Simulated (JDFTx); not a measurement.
# Energy of Pd along an even scaling of the cell

System: Pd (Fm-3m, 1 atom in the cell).
Method: Kohn-Sham DFT of a periodic cell, PBEsol, PseudoDojo-SR-PBEsol-0.4.1-standard, no spin polarisation (JDFTx 1.7.0 (patched build)).

The 7 runs differ only in the geometry, by an even scaling of the cell at fixed fractional positions. The structure derives from an entry of the Crystallography Open Database.

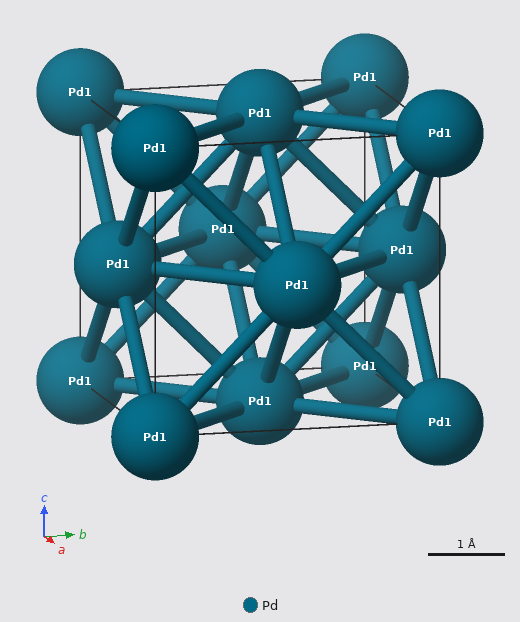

Figure 1. The structure of run 4 (ball-and-stick view of the cell 4 times as large as that of the calculation, set on its symmetry axes, seen slightly off an axis; atoms are numbered from 1 in the order of the input). An atom can appear more than once, as a periodic image.

## Input of run 4
```
lattice \
    0.0000000000     3.6783519016     3.6783519016 \
    3.6783519016     0.0000000000     3.6783519016 \
    3.6783519016     3.6783519016     0.0000000000
coords-type Lattice
ion Pd     0.0000000000     0.0000000000     0.0000000000 1

ion-species pseudo/Pd.upf
elec-cutoff 41
elec-ex-corr gga-PBEsol
kpoint-folding 12 12 12
elec-smearing Fermi 0.0018374661
elec-n-bands 15
electronic-SCF nIterations 100 energyDiffThreshold 1e-09
electronic-minimize nIterations 30 energyDiffThreshold 1e-7
forces-output-coords Cartesian

dump-name run.$VAR
dump End Ecomponents EigStats BandEigs Kpoints Forces Stress ElecDensity Dtot KEdensity
```

Command:
```bash
jdftx -c 1 -i Pd.in -o Pd.out
```

Run 2 differs from it as follows:
```diff
-    0.0000000000     3.6783519016     3.6783519016 \
-    3.6783519016     0.0000000000     3.6783519016 \
-    3.6783519016     3.6783519016     0.0000000000
+    0.0000000000     3.6286383494     3.6286383494 \
+    3.6286383494     0.0000000000     3.6286383494 \
+    3.6286383494     3.6286383494     0.0000000000
```

## Results, with one run withheld

| run | volume per atom (Å³) | free energy per atom, from the lowest run given (meV) | pressure (GPa) |
| --- | --- | --- | --- |
| 1 | 13.865 | 21.42 | 10.97 |
| 2 | 14.160 | ? | ? |
| 3 | 14.455 | 0.00 | 1.04 |
| 4 | 14.750 | 1.84 | −3.00 |
| 5 | 15.045 | 10.68 | −6.56 |
| 6 | 15.340 | 25.66 | −9.67 |
| 7 | 15.635 | 45.93 | −12.37 |

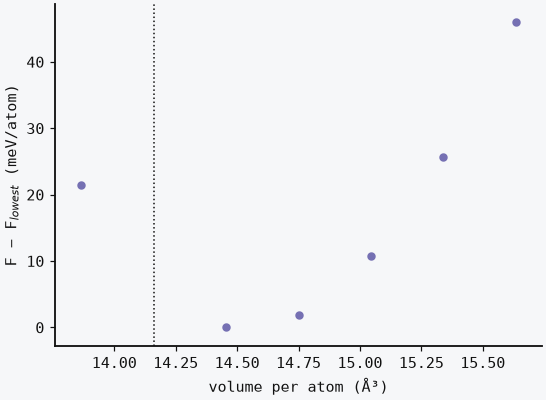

Figure 2. Free energy per atom of the runs given; the dotted line marks run 2.

What should run 2 give?

A cubic polynomial in V^(−2/3) (the Birch–Murnaghan form), fitted to the 6 runs given, misses them by at most 0.01 meV per atom. With x = V^(−2/3) − 0.16568 Å⁻², it reads F = 3.5522 − 3335 x + 7.2287e+05 x² + 3.5427e+06 x³ (meV per atom). At run 2 it gives 6.14 meV per atom, and the run itself gives 6.15. The slope of the fit gives a pressure −dF/dV of 5.71 GPa there, and the run prints 5.69 GPa. The fit has its minimum at 14.529 Å³ per atom, where V d²F/dV² gives 207 GPa: the bulk modulus at this level, since symmetry fixes the shape and the positions.

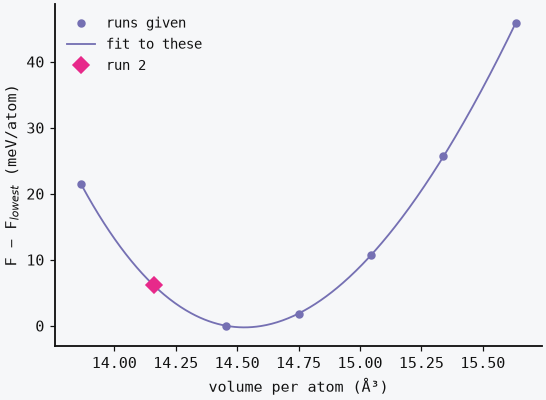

Figure 3. The fit and the withheld run.

## Some lines of the output (run 2)
```
[...]
unit cell volume = 95.5567
     Etot =     -128.3591753352404226
        F =     -128.3598524962788190
	HOMO-LUMO gap: +0.000161
	Optical gap  : +0.004301 at state 39 ( [ +0.000000 +0.416667 +0.416667 ] spin 0 )
```

Timing: 7 timed runs behind this (PBEsol equation of state) took 20 to 23 s of wall time each (median 21 s), on one thread of Intel Xeon Platinum 8488C (Sapphire Rapids). The hosts were shared, so the times are rough.
